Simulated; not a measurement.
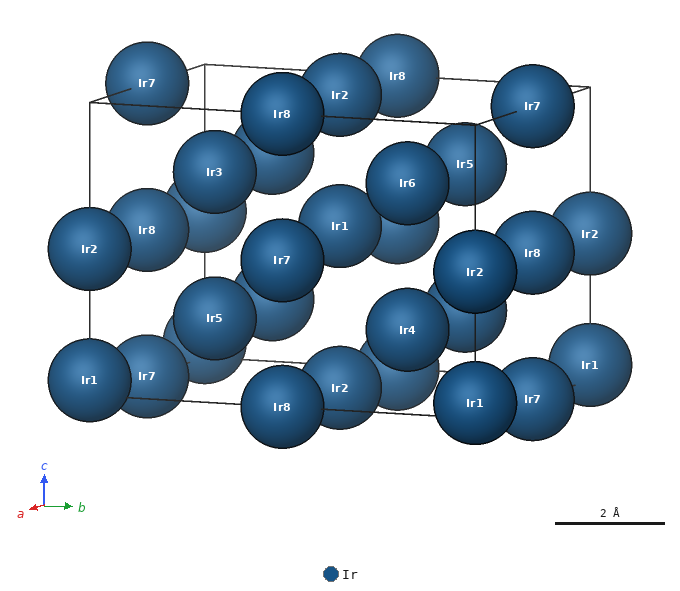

**Figure 1.** The input geometry of the first run (spheres-only view of the cell 2 times as large as that of the calculation, set on its symmetry axes, seen slightly off an axis; atoms are numbered from 1 in the order of the input). An atom can appear more than once, as a periodic image.

# What a change does: single-point calculation on Ir

System: Ir (8 atoms in the cell).
Method of the first run: DFT PBEsol, scalar-relativistic, plane waves, PAW, no spin polarisation.

The structure derives from an entry of the Crystallography Open Database. Text and figures count atoms from 1; the logs count them from 0 in places.

## The input, the first run
```yaml
crystal:
  lattice:
    - [-3.8394, 3.8394, 0.0]
    - [-3.8394, 0.0, 3.8394]
    - [0.0, 3.8394, 3.8394]
  atoms:
    - { symbol: Ir, position: [-0.0518073495, 0.0, 0.0] }
    - { symbol: Ir, position: [0.5, 0.0, 0.0] }
    - { symbol: Ir, position: [0.0, 0.5, 0.0] }
    - { symbol: Ir, position: [0.0, 0.0, 0.5] }
    - { symbol: Ir, position: [0.5, 0.5, 0.0] }
    - { symbol: Ir, position: [0.5, 0.0, 0.5] }
    - { symbol: Ir, position: [0.0, 0.5, 0.5] }
    - { symbol: Ir, position: [0.5, 0.5, 0.5] }
basis:
  ecutwfc: 420
kpoints:
  mp_grid: { grid: [12, 12, 12] }
hamiltonian:
  xc: pbesol
scf:
  occupations: { method: gaussian, width: 0.15 }
output:
  forces: true
  stress: true
  eigenvalues: true
```

Launched with:
```bash
dft run input.yaml --threads 2 --pin off --max-ram 5120MiB --backend cpu --events-out ev --progress --plain --runs-dir out
```

Hardware: 2 threads of AMD EPYC (Zen 3), 32 GiB of memory available, shared host.

## Output, shortened to warnings, some set-up lines, iterations and results (the first run)
```
Basis set: ecut = 420 eV, 2229 PW (Γ), exchange–correlation on 80×80×80 points (8 copies of the dense FFT grid, shifted against one another)
Symmetry: 4 space group operations
k-points: 280 of 1728 (time reversal used)
Initial density: superposition of atomic densities (neutral atoms: chi_scale 0, normalization atom), corrected by the library's trained network
[...]
SCF iter   1: F=—  HF=-94391.671683 eV  |F-HF|=—  |Δ(HF+E_count)|=         —  Δρ=6.78e-3  dr2=2.59e-2  ethr=1.77e-3  ⟨swp⟩=5.0  Hψ=73408  notcnv=0  defer=86
SCF iter   2: F=—  HF=-94391.673587 eV  |F-HF|=—  |Δ(HF+E_count)|=   1.90e-3  Δρ=3.71e-3  dr2=7.46e-3  ethr=1.90e-5  ⟨swp⟩=2.0  Hψ=32974  notcnv=0  defer=88
SCF iter   3: F=—  HF=-94391.673098 eV  |F-HF|=—  |Δ(HF+E_count)|=   4.89e-4  Δρ=3.54e-4  dr2=1.30e-4  ethr=5.49e-6  ⟨swp⟩=2.0  Hψ=31634  notcnv=0  defer=88
SCF iter   4: F=—  HF=-94391.673088 eV  |F-HF|=—  |Δ(HF+E_count)|=   9.51e-6  Δρ=7.20e-5  dr2=8.87e-6  ethr=9.54e-8  ⟨swp⟩=2.0  Hψ=31542  notcnv=0  defer=88
SCF iter   5: F=—  HF=-94391.673088 eV  |F-HF|=—  |Δ(HF+E_count)|=   5.67e-7  Δρ=2.07e-5  dr2=6.42e-7  ethr=6.52e-9  ⟨swp⟩=2.0  Hψ=31696  notcnv=0  defer=88
SCF iter   6: F=-94391.673087 eV  HF=-94391.673087 eV  |F-HF|=1.51e-8  |Δ(HF+E_count)|=   1.42e-7  Δρ=4.04e-6  dr2=2.49e-8  ethr=7.35e-11  ⟨swp⟩=7.8  Hψ=81802  notcnv=0
SCF 1 converged in 6 iterations: F = -94391.673087 eV  dr2 = 2.49e-8
SCF converged after 6 iterations
Free energy (F): -94391.673087 eV
Harris-Foulkes:  -94391.673087 eV  (|F-HF|=1.51e-8)
Internal energy: -94391.587696 eV  (E = F + TS)
E sigma→0 (E₀):  -94391.630392 eV
Entropy (-TS):   -0.085391 eV (-10.674 meV/atom)
Fermi energy:    25.683183 eV
--- Per-component energies (eV) ---
  E_band       = -686.130133
  E_kinetic    = 4988.408163
  E_local      = -8615.312705  (includes V_loc(G=0)·N_el)
  E_nonlocal   = 607.169502
  E_hartree    = 3304.579992
  E_xc         = -2133.159728
  E_vxc        = -2399.102279  (∫ρ·V_xc dr)
  E_paw        = -72710.116753  (= ΣΔE_a)
  E_vpaw       = -1876.449627  (= ΣTr[D̂ρ^β])
  E_aug_tail   = 0.000441  (compensation charges beyond the density's cutoff)
  E_ewald      = -19835.278885
  E_core_change = 2.122278  (= ΣΔE_core)
  E_smearing   = -0.085391  (= −TS)
  E_closure    = 0.000000  (closes the sum)
  Σ components = -94391.673087   (vs F -94391.673087, Δ=0.00e0)
--- Forces (eV/Å), atoms counted from 1 ---
  atom   1  Ir    -3.47836804     3.47836804     0.00000000
  atom   2  Ir     1.78049065    -1.78049065     0.00000000
  atom   3  Ir     0.64505410    -0.10743526    -0.61554628
  atom   4  Ir     0.10743526    -0.64505410    -0.61554628
  atom   5  Ir     0.10743526    -0.64505410     0.61554628
  atom   6  Ir     0.64505410    -0.10743526     0.61554628
  atom   7  Ir     0.04324513    -0.04324513     0.00000000
  atom   8  Ir     0.14964542    -0.14964542     0.00000000
  max |Σ_I F_I| component: 8.10e-6 eV/Å
--- Stress (GPa, compression-positive) ---
        1.818284      -3.453389       0.000000
       -3.453389       1.818284       0.000000
        0.000000       0.000000       0.310278
  P = ⅓ Tr σ = 1.3156 GPa (13.156 kbar)
```

For the second run the input was changed thus:
```diff
-  mp_grid: { grid: [12, 12, 12] }
+  mp_grid: { grid: [10, 10, 10] }
+  hubbard: { sites: [{ species: Ir, l: d, u_eff: 4.0 }], double_counting: amf }
+  n_extra_bands: 4
```

How does the second run compare with the first run?

The total energies belong to different models, so their difference says nothing on which is more stable or more accurate. The pressure goes from 1.32 to 2.08 GPa. The largest force goes from 4.919 to 4.996 eV/Å. The SCF takes 9 iterations against 6. The irreducible k-points go from 280 to 171. On the same kind of shared host the second run took about 1.6 times as long. The two runs start from different initial densities, which also moves the count.

## Output, shortened to warnings, some set-up lines, iterations and results (the second run)
```
Basis set: ecut = 420 eV, 2229 PW (Γ), exchange–correlation on 80×80×80 points (8 copies of the dense FFT grid, shifted against one another)
Symmetry: 4 space group operations
k-points: 171 of 1000 (time reversal used)
Initial density: superposition of atomic densities (chi_scale 0.1, normalization cell)
[...]
SCF iter   1: F=—  HF=-94392.579515 eV  |F-HF|=—  |Δ(HF+E_count)|=         —  Δρ=5.30e-2  dr2=2.43e0  ethr=1.77e-3  ⟨swp⟩=1.0  Hψ=54021  notcnv=0
SCF iter   2: F=—  HF=-94392.132300 eV  |F-HF|=—  |Δ(HF+E_count)|=   4.47e-1  Δρ=2.98e-2  dr2=6.26e-1  ethr=1.77e-3  ⟨swp⟩=2.1  Hψ=17705  notcnv=0
SCF iter   3: F=—  HF=-94392.107698 eV  |F-HF|=—  |Δ(HF+E_count)|=   2.46e-2  Δρ=6.73e-3  dr2=2.11e-2  ethr=4.60e-4  ⟨swp⟩=2.0  Hψ=21717  notcnv=0  defer=6
SCF iter   4: F=—  HF=-94392.117419 eV  |F-HF|=—  |Δ(HF+E_count)|=   9.72e-3  Δρ=3.32e-3  dr2=2.01e-2  ethr=1.55e-5  ⟨swp⟩=2.1  Hψ=19509  notcnv=0  defer=6
SCF iter   5: F=—  HF=-94392.115663 eV  |F-HF|=—  |Δ(HF+E_count)|=   1.76e-3  Δρ=8.55e-4  dr2=5.99e-4  ethr=1.48e-5  ⟨swp⟩=2.0  Hψ=17877  notcnv=0  defer=6
SCF iter   6: F=—  HF=-94392.115644 eV  |F-HF|=—  |Δ(HF+E_count)|=   1.85e-5  Δρ=1.47e-4  dr2=2.19e-5  ethr=4.40e-7  ⟨swp⟩=2.0  Hψ=18218  notcnv=0  defer=6
SCF iter   7: F=—  HF=-94392.115642 eV  |F-HF|=—  |Δ(HF+E_count)|=   2.83e-6  Δρ=7.71e-5  dr2=1.06e-5  ethr=1.61e-8  ⟨swp⟩=2.0  Hψ=18528  notcnv=0  defer=6
SCF iter   8: F=—  HF=-94392.115640 eV  |F-HF|=—  |Δ(HF+E_count)|=   1.15e-6  Δρ=2.79e-5  dr2=1.10e-6  ethr=7.81e-9  ⟨swp⟩=2.0  Hψ=18100  notcnv=0  defer=6
SCF iter   9: F=-94392.115640 eV  HF=-94392.115640 eV  |F-HF|=3.58e-8  |Δ(HF+E_count)|=   8.64e-8  Δρ=6.61e-6  dr2=5.95e-8  ethr=7.35e-11  ⟨swp⟩=3.8  Hψ=46362  notcnv=0
SCF 1 converged in 9 iterations: F = -94392.115640 eV  dr2 = 5.95e-8
SCF converged after 9 iterations
Free energy (F): -94392.115640 eV
Harris-Foulkes:  -94392.115640 eV  (|F-HF|=3.58e-8)
Internal energy: -94392.051774 eV  (E = F + TS)
E sigma→0 (E₀):  -94392.083707 eV
Entropy (-TS):   -0.063866 eV (-7.983 meV/atom)
Fermi energy:    25.636684 eV
--- Per-component energies (eV) ---
  E_band       = -688.041150
  E_kinetic    = 4988.009721
  E_local      = -8613.980884  (includes V_loc(G=0)·N_el)
  E_nonlocal   = 607.271354
  E_hartree    = 3303.812597
  E_xc         = -2133.192662
  E_vxc        = -2399.141892  (∫ρ·V_xc dr)
  E_hubbard    = -0.690587  (on-site DFT+U / exact-exchange correction)
  E_vhub       = -1.381250  (the Hubbard potential's part of the band-sum identity)
  E_paw        = -72710.125147  (= ΣΔE_a)
  E_vpaw       = -1876.447831  (= ΣTr[D̂ρ^β])
  E_aug_tail   = 0.000441  (compensation charges beyond the density's cutoff)
  E_ewald      = -19835.278885
  E_core_change = 2.122278  (= ΣΔE_core)
  E_smearing   = -0.063866  (= −TS)
  E_closure    = 0.000000  (closes the sum)
  Σ components = -94392.115640   (vs F -94392.115640, Δ=0.00e0)
DFT+U double counting: amf (around mean field; hamiltonian.hubbard.double_counting)
--- Forces (eV/Å), atoms counted from 1 ---
  atom   1  Ir    -3.53272340     3.53272340     0.00000000
  atom   2  Ir     1.77123110    -1.77123110     0.00000000
  atom   3  Ir     0.69507842    -0.06538182    -0.59565927
  atom   4  Ir     0.06538182    -0.69507842    -0.59565927
  atom   5  Ir     0.06538182    -0.69507842     0.59565927
  atom   6  Ir     0.69507842    -0.06538182     0.59565927
  atom   7  Ir     0.12059683    -0.12059683     0.00000000
  atom   8  Ir     0.11999616    -0.11999616     0.00000000
  max |Σ_I F_I| component: 2.12e-5 eV/Å
--- Stress (GPa, compression-positive) ---
        2.556346      -3.378345       0.000000
       -3.378345       2.556346       0.000000
        0.000000       0.000000       1.121493
  P = ⅓ Tr σ = 2.0781 GPa (20.781 kbar)
Occupation matrices written to [file]
```

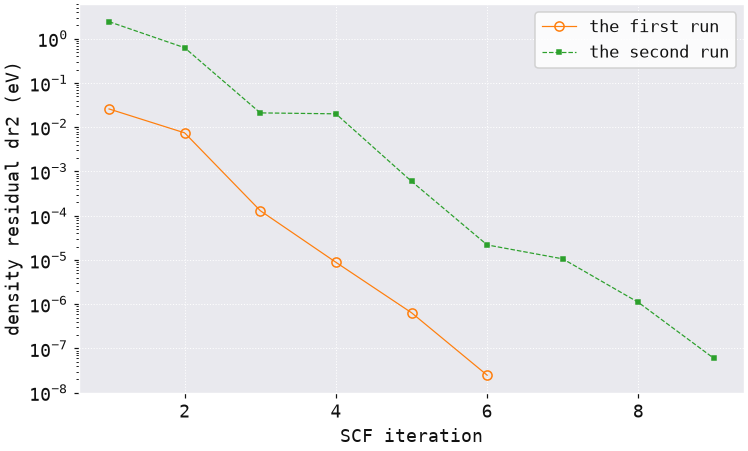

**Figure 2.** Convergence of the two runs: density residual dr2 against the SCF iteration. The first run takes 6 iterations in all, and the second run takes 9.

## The two runs side by side

```csv
quantity,the first run,the second run
outcome,converged,converged
free energy per atom (eV),−11798.9591,−11799.0145
"energy per atom, smearing taken to zero (eV)",−11798.9538,−11799.0105
gap on the mesh (eV),0.00,0.00
pressure (GPa),1.32,2.08
largest force (eV/Å),4.919,4.996
SCF iterations,6,9
irreducible k-points,280,171
plane waves at Γ,2229,2229
wall time (shared host),68 s,1.8 min
```

For both runs: Spin–orbit coupling is left out, which matters for Ir. For the second run: These settings are looser than, or depart from, a standard set-up, so the numbers are not reference values for this system.
